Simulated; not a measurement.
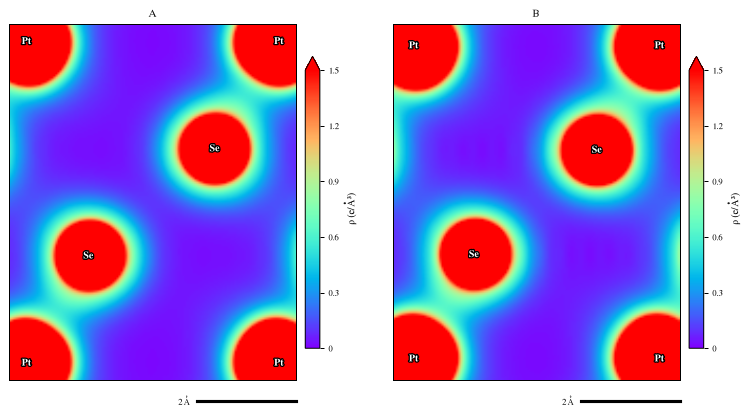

PtSe2. The valence electron density of two cells that differ in size, on the (110) plane of each (indices in the axes of the calculation cell), at one length scale and on one colour scale: A has 21.1 Å³ an atom and B 19.5.

Computed with Kohn-Sham DFT of a periodic cell, rPW86-PBE, built-in PAW.

What changes from the larger cell to the smaller?

Answer. From the larger cell to the smaller, the shortest Pt–Se contact goes from 2.53 to 2.46 Å, and the density at its midpoint from 0.56 to 0.63 e/Å³; the pressure goes from 9 to 22 GPa.

Time and hardware: of two timed runs behind this (rPW86-PBE single point), the shorter took 2.1 s of wall time and the longer 2.3 s, on 2 threads of Arm Neoverse V2. Shared hosts; development build.
